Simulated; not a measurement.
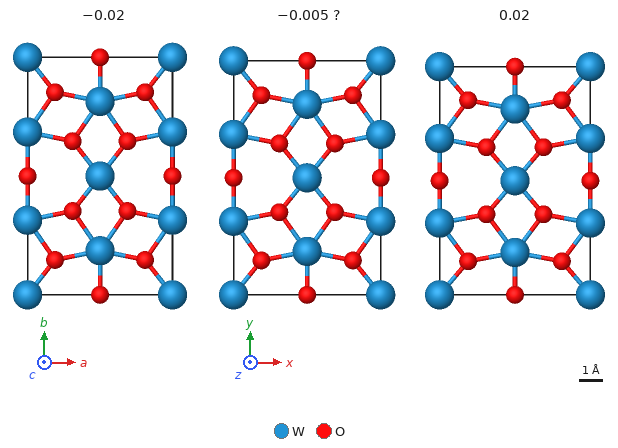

Energy scan for solid W3O8 (Cmmm), in which the cell is strained along x and oppositely along y, with the atoms kept at their fractional coordinates. x, y and z are the Cartesian axes of the input. Style: ball-and-stick. Shown: the conventional cell (2 times the calculation's cell), repeated 1 × 1 × 1 with one cell outlined, along the c axis. Lengths and directions refer to the drawn axes.

All numbers below come from an electronic-structure code, DFT PBEsol, scalar-relativistic, plane waves, PAW. Set-up: plane-wave cutoff 420 eV; k-point mesh 8 × 8 × 10; occupations gaussian; smearing width 0.15 eV; no spin polarisation. Energies (free energies at the smearing named) are counted from the relaxed crystal.

```json
{"strain": "−0.0200", "ΔE (meV/atom)": "7.3"}
{"strain": "−0.0150", "ΔE (meV/atom)": "4.1"}
{"strain": "−0.0100", "ΔE (meV/atom)": "1.8"}
{"strain": "−0.0050", "ΔE (meV/atom)": "?"}
{"strain": "0.0000", "ΔE (meV/atom)": "0.0"}
{"strain": "0.0050", "ΔE (meV/atom)": "0.6"}
{"strain": "0.0100", "ΔE (meV/atom)": "2.3"}
{"strain": "0.0150", "ΔE (meV/atom)": "5.0"}
{"strain": "0.0175", "ΔE (meV/atom)": "6.8"}
{"strain": "0.0200", "ΔE (meV/atom)": "8.9"}
```

**One row is withheld. What is its energy?**

A straight line between the two neighbours gives 0.9 meV/atom. A cubic through the four nearest rows (−0.0150, −0.0100, 0.0000, 0.0050) gives, with Lagrange weights, (−0.1667)(4.1) + (0.6667)(1.8) + (0.6667)(0.0) + (−0.1667)(0.6) = 0.4 meV/atom. The calculation gives 0.4 meV/atom, so the cubic is right to the digits shown and the straight line 0.5 meV/atom too high, as the curve bends upwards here.

The whole profile:

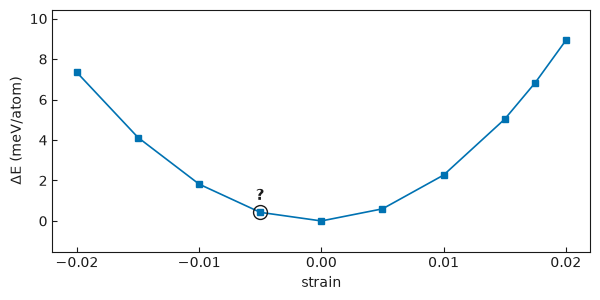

Timing: 10 of the runs behind this (PBEsol single point; inputs of 11 atoms) took 16 to 23 s of wall time each (median 17 s), on 4 threads of Arm Neoverse V2. Launch command: `dft run input.yaml --threads 4 --pin off --max-ram 9216MiB --backend cpu --events-out ev --progress --plain --runs-dir out`. The hosts were shared, and the program was a development build.
